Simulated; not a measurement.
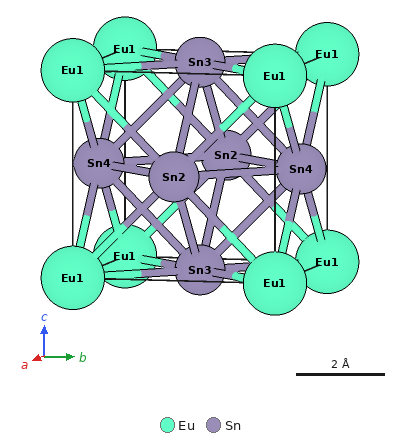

*The input geometry (ball-and-stick view of the cell of the calculation, seen slightly off an axis; atoms are numbered from 1 in the order of the input). An atom can appear more than once, as a periodic image.*

Near neighbours in the periodic cell (some may lie outside the picture): Eu has 12 Sn at 3.37 Å; Sn has 4 Eu at 3.37 Å and 8 Sn at 3.37 Å.

## Single-point calculation, with input and output: EuSn₃ (part 1 of 2)

The run: single-point calculation of EuSn₃ (Pm-3m, 4 atoms in the cell). Method and program: DFT, LDA+U, all-electron LAPW, scalar-relativistic, Ueff = 3 eV on Eu f, spin-polarised.

The structure derives from a Materials Project entry. It belongs to a series of runs on one base structure; here: U = 3 eV on Eu f, LAPW. Figures and captions count atoms from 1; the log counts them from 0 in places.

### Output
```
Eu: projections on atomic orbitals take those of the free atom 1s2 2s2 2p6 3s2 3p6 3d10 4s2 4p6 4d10 4f7 5s2 5p6 5d0 6s2, of charge +0.00 (hamiltonian.pseudopotentials.projection_atoms)
Sn: projections on atomic orbitals take those of the free atom 1s2 2s2 2p6 3s2 3p6 3d10 4s2 4p6 4d10 5s2 5p2, of charge +0.00 (hamiltonian.pseudopotentials.projection_atoms)
LAPW: plane waves up to 7.205 Å⁻¹, error target 1.0e-3 eV per atom; small_component_spin mean_spin; Sn in spheres of 1.553 Å, 22 of its electrons in bands, Dirac shells []; Eu in spheres of 1.815 Å, 27 of its electrons in bands, Dirac shells [] (how accurate: hamiltonian.pseudopotentials.lapw.basis_error, Limitations)
Engine: dft, x86_64-unknown-linux-gnu
Pseudopotentials: kind: all_electron
Pseudopotential: Eu, LAPW, valence charge 27, lapw/all_electron/scalar/gaussian/Eu, Koelling and Harmon's equation, gaussian nucleus
Pseudopotential: Sn, LAPW, valence charge 22, lapw/all_electron/scalar/gaussian/Sn, Koelling and Harmon's equation, gaussian nucleus
Functional definition: SPW92
  exchange = slater_x
  correlation = pw_c
Crystal: 4 atoms, lattice volume = 108.151 Å³
Basis set: ecut = 197.7787395164754 eV, 691 PW (Γ), exchange–correlation at level 2
Bands: 60, of which v1, the nominal top of the filled ones, is band 47 counted from 1 (46 counted from 0)
Symmetry: 48 space group operations
Space group: Pm-3m (ITA 221), of the structure as read, at distance tolerance 4.8e-5 Å
Magnetic group: BNS 221.92 (UNI 1594), of the structure as read, at distance tolerance 4.8e-5 Å
k-points: 20 of 216
Non-local potential: Eu, projectors of the file, none
Non-local potential: Sn, projectors of the file, none
Initial density: superposition of atomic densities (chi_scale 0.1, normalization cell)
Starting moments: Σ|m| = 7 μB on 1 of 4 sites
Initial wavefunctions: plane waves of lowest kinetic energy (no species holds an atomic orbital)
Functional: x = slater, c = lda
iter 1 solved again at ethr=2.44e-4 eV; its pass at ethr=1.00e-1 eV (dr2=2.27e-1 eV) is discarded
SCF iter   1: F=—  HF=-798707.520518 eV  |F-HF|=—  |Δ(HF+E_count)|=         —  Δρ=4.93e-3 (↑4.93e-3 ↓4.34e-3)  dr2=2.27e-1  dr2_m=2.39e-4  M=7.021 μB ∫|m|=7.078 μB  β_m=0.30  ethr=2.44e-4  ⟨swp⟩=2.7  Hψ=15199  notcnv=0
Mixer restart at iter 1: flushing history
preconditioner: auto → Kerker (q_TF=auto, 2.661 Å⁻¹)  [metal: Δε(μ)=0.044 eV  Ē_g=18.285 eV  σ=0.050 eV  W_gap=0.22  n_scr=32 (ndim 8)  ℏωp=27.0 eV  f_vac=0.000  D(μ)=1.67/eV (n_scr^D=6)]
spin=Collinear: Kerker preconditioning applied to the charge; magnetization (m = ρ↑ − ρ↓) channel mixes plain (no charge-response kernel on spin).
SCF iter   2: F=—  HF=-798707.431721 eV  |F-HF|=—  |Δ(HF+E_count)|=   8.88e-2  Δρ=3.75e-3 (↑3.75e-3 ↓3.37e-3)  dr2=1.38e-1  dr2_m=9.97e-5  M=7.013 μB ∫|m|=7.071 μB  β_m=0.48  ethr=2.44e-4  ⟨swp⟩=2.0  Hψ=7255  notcnv=0
SCF iter   3: F=—  HF=-798707.387410 eV  |F-HF|=—  |Δ(HF+E_count)|=   4.43e-2  Δρ=1.93e-3 (↑1.93e-3 ↓1.81e-3)  dr2=4.10e-2  dr2_m=1.80e-5  M=6.999 μB ∫|m|=7.061 μB  β_m=0.60  ethr=1.48e-4  ⟨swp⟩=2.0  Hψ=7545  notcnv=0
SCF iter   4: F=—  HF=-798707.382491 eV  |F-HF|=—  |Δ(HF+E_count)|=         —  Δρ=8.83e-4 (↑8.83e-4 ↓8.71e-4)  dr2=9.98e-3  dr2_m=3.54e-6  M=6.992 μB ∫|m|=7.058 μB  β_m=0.72  ethr=4.41e-5  ⟨swp⟩=2.0  Hψ=7133  notcnv=0
the basis was enlarged: its passes take 186.5 KiB over the memory plan, 2 of 2 planned eigensolver slots
SCF iter   5: F=—  HF=-798707.381626 eV  |F-HF|=—  |Δ(HF+E_count)|=   8.65e-4  Δρ=3.87e-4 (↑3.87e-4 ↓3.12e-4)  dr2=1.02e-3  dr2_m=1.63e-5  M=6.976 μB ∫|m|=7.044 μB  β_m=0.53  ethr=1.07e-5  ⟨swp⟩=2.1  Hψ=7163  notcnv=0
SCF iter   6: F=—  HF=-798707.380118 eV  |F-HF|=—  |Δ(HF+E_count)|=   1.51e-3  Δρ=1.87e-4 (↑1.86e-4 ↓1.87e-4)  dr2=2.31e-4  dr2_m=3.53e-7  M=6.982 μB ∫|m|=7.049 μB  β_m=0.75  ethr=1.09e-6  ⟨swp⟩=2.2  Hψ=7159  notcnv=0
iter 7 solved again at ethr=2.24e-8 eV; its pass at ethr=2.48e-7 eV (dr2=2.08e-5 eV) is discarded
SCF iter   7: F=—  HF=-798707.380120 eV  |F-HF|=—  |Δ(HF+E_count)|=   1.77e-6  Δρ=6.54e-5 (↑6.54e-5 ↓6.46e-5)  dr2=2.08e-5  dr2_m=3.28e-8  M=6.982 μB ∫|m|=7.049 μB  β_m=0.84  ethr=2.24e-8  ⟨swp⟩=2.0  Hψ=11920  notcnv=0
SCF iter   8: F=—  HF=-798707.380126 eV  |F-HF|=—  |Δ(HF+E_count)|=   6.26e-6  Δρ=2.82e-5 (↑2.75e-5 ↓2.82e-5)  dr2=4.01e-6  dr2_m=9.54e-9  M=6.981 μB ∫|m|=7.049 μB  β_m=0.92  ethr=2.23e-8  ⟨swp⟩=2.2  Hψ=7155  notcnv=0
SCF iter   9: F=—  HF=-798707.380129 eV  |F-HF|=—  |Δ(HF+E_count)|=   2.22e-6  Δρ=6.11e-6 (↑6.05e-6 ↓6.11e-6)  dr2=4.21e-7  dr2_m=1.66e-10  M=6.982 μB ∫|m|=7.049 μB  β_m=0.93  ethr=4.31e-9  ⟨swp⟩=2.5  Hψ=7167  notcnv=0
SCF iter  10: F=—  HF=-798707.380128 eV  |F-HF|=—  |Δ(HF+E_count)|=   1.55e-7  Δρ=3.09e-6 (↑2.85e-6 ↓3.09e-6)  dr2=1.07e-7  dr2_m=8.42e-11  M=6.982 μB ∫|m|=7.049 μB  β_m=0.97  ethr=4.53e-10  ⟨swp⟩=2.0  Hψ=7147  notcnv=0
SCF iter  11: F=-798707.380128 eV  HF=-798707.380128 eV  |F-HF|=5.48e-8  |Δ(HF+E_count)|=   1.51e-8  Δρ=1.39e-6 (↑1.31e-6 ↓1.39e-6)  dr2=2.54e-8  dr2_m=2.96e-12  M=6.982 μB ∫|m|=7.049 μB  ethr=1.15e-10  ⟨swp⟩=2.0  Hψ=7147  notcnv=0
SCF 1 converged in 11 iterations: F = -798707.380128 eV  dr2 = 2.54e-8
```

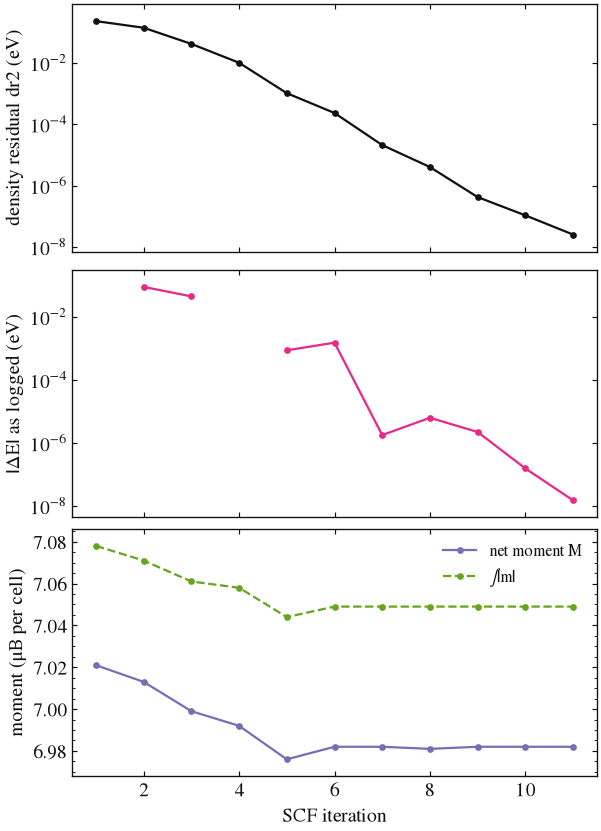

*Convergence of the self-consistent field: density residual dr2, size of the energy change and magnetic moment against the SCF iteration.*

The residual falls at every step. The net moment stays at 7.0 μB per cell.

```
SCF converged after 11 iterations
Magnetization: 6.9816 μB (49.9908 up, 43.0092 down)
Absolute magnetization: 7.0487 μB (∫|ρ↑−ρ↓|)
Spin contamination: 0.0618 ħ² per cell (⟨S²⟩ above its minimum at these occupations)
Per-site moments (μB) at R_I (Å): [(6.927185927831715, 1.8154612721467176), (0.00094932548601534, 1.5534884106083078), (0.00094932548601534, 1.5534884106083078), (0.00094932548601534, 1.5534884106083078)]
Free energy (F): -798707.380128 eV
Harris-Foulkes:  -798707.380128 eV  (|F-HF|=5.48e-8)
Internal energy: -798707.363908 eV  (E = F + TS)
E sigma→0 (E₀):  -798707.372018 eV
Entropy (-TS):   -0.016221 eV (-4.055 meV/atom)
Fermi energy:    14.446832 eV
--- Per-component energies (eV) ---
  E_band       = -3136.755211
  E_kinetic    = 849332.246454
  E_xc         = -19474.844220
  E_hubbard    = 0.193489  (on-site DFT+U / exact-exchange correction)
  E_vhub       = -9.970005  (the Hubbard potential's part of the band-sum identity)
  E_electrostatic = -1628564.959631  (all electrons and nuclei)
  E_smearing   = -0.016221  (= −TS)
  E_closure    = 0.000000  (closes the sum)
  E_atoms      = -798681.552129  (free atoms, spherical and without spin; not in F)
  Σ components = -798707.380128   (vs F -798707.380128, Δ=0.00e0)
  Basis errors (estimates in eV, not in F): energy 1.9e-4 per atom: plane waves 1.7e-4 (8.5e-5 summed), levels above the bands 2.8e-41, relativity 2.3e-8, radial functions 2.3e-5, core shells 4.6e-7; eigenvalues (radial functions only) 5.7e-6; not estimated: angular momenta, meshes, grids; target (lapw.basis_error) 1.0e-3; muffin-tin radii Sn 1.553 Å, Eu 1.815 Å
--- Forces (eV/Å), atoms counted from 1 ---
  atom   1  Eu     0.00000000    -0.00000000     0.00000000
  atom   2  Sn    -0.00000000     0.00000000     0.00000000
  atom   3  Sn     0.00000000    -0.00000000    -0.00000000
  atom   4  Sn    -0.00000000     0.00000000     0.00000000
  max |Σ_I F_I| component: 1.06e-30 eV/Å
--- Stress (GPa, compression-positive) ---
       -3.528939       0.000000       0.000000
        0.000000      -3.528939       0.000000
        0.000000       0.000000      -3.528939
  P = ⅓ Tr σ = -3.5289 GPa (-35.289 kbar)
--- Band table (eV; the first three rows and the last of 40) ---
  k-point 0 ↑: bands = ["-117.0541", "-117.0541", "-117.0541", "-117.0533", "-117.0533", "-114.4130", "-114.4129", "-114.4129", "-70.3582", "-70.3582", "-70.3582", "-70.3150", "-70.3150", "-70.3150", "-70.3149", "-70.3149", "-70.3149", "-26.1746", "-6.8904", "-6.8904", "-6.8904", "-6.8840", "-6.7841", "-6.7841", "-6.7498", "-6.7498", "-6.7498", "-6.7393", "-6.7393", "-6.6540", "-6.6540", "-6.6540", "-6.6474", "-5.0965", "-5.0965", "-5.0965", "4.0674", "9.2304", "9.2304", "11.7749", "11.7749", "11.7749", "13.2525", "13.2525", "13.2525", "13.3471", "13.4992", "13.4992", "13.4992", "16.3817", "16.6746", "16.6746", "16.6746", "16.7272", "16.7272", "16.7272", "17.0609", "17.0609", "19.3254", "19.3254"]
  k-point 1 ↑: bands = ["-117.0541", "-117.0541", "-117.0541", "-117.0533", "-117.0533", "-114.4130", "-114.4129", "-114.4129", "-70.3582", "-70.3582", "-70.3582", "-70.3150", "-70.3150", "-70.3150", "-70.3149", "-70.3149", "-70.3149", "-26.1743", "-6.8884", "-6.8778", "-6.8768", "-6.8768", "-6.7843", "-6.7757", "-6.7553", "-6.7553", "-6.7518", "-6.7476", "-6.7391", "-6.6701", "-6.6701", "-6.6547", "-6.6540", "-5.1059", "-5.0860", "-5.0860", "4.2706", "8.4742", "9.3339", "11.8507", "11.8507", "12.3527", "13.2386", "13.2522", "13.2522", "13.3443", "13.4765", "13.4765", "13.5232", "15.0747", "15.5644", "15.5644", "16.7753", "16.9500", "17.3065", "18.2313", "18.2313", "18.5457", "18.7966", "18.7966"]
  k-point 2 ↑: bands = ["-117.0541", "-117.0541", "-117.0541", "-117.0533", "-117.0533", "-114.4131", "-114.4130", "-114.4129", "-70.3582", "-70.3582", "-70.3582", "-70.3150", "-70.3150", "-70.3150", "-70.3149", "-70.3149", "-70.3148", "-26.1739", "-6.8842", "-6.8630", "-6.8405", "-6.8405", "-6.7847", "-6.7664", "-6.7663", "-6.7663", "-6.7560", "-6.7547", "-6.7386", "-6.7115", "-6.7115", "-6.6738", "-6.6540", "-5.1243", "-5.0653", "-5.0653", "4.8480", "7.1842", "9.5810", "12.0168", "12.0168", "13.1316", "13.1442", "13.2278", "13.2278", "13.3386", "13.4178", "13.4178", "13.8329", "13.8686", "14.9642", "14.9642", "16.6022", "16.8784", "17.6664", "17.8291", "17.8291", "19.2624", "20.1506", "20.1506"]
```

The run behind this (4 atoms in its input) needed 16 s of wall time on 2 threads of Intel Xeon 6975P-C (Granite Rapids), with a peak memory of 0.77 GiB. Command: `dft run input.yaml --threads 2 --pin off --max-ram 6144MiB --backend cpu --events-out ev --progress --plain --runs-dir out`. The host was shared, so the time is rough. The program was a development build.
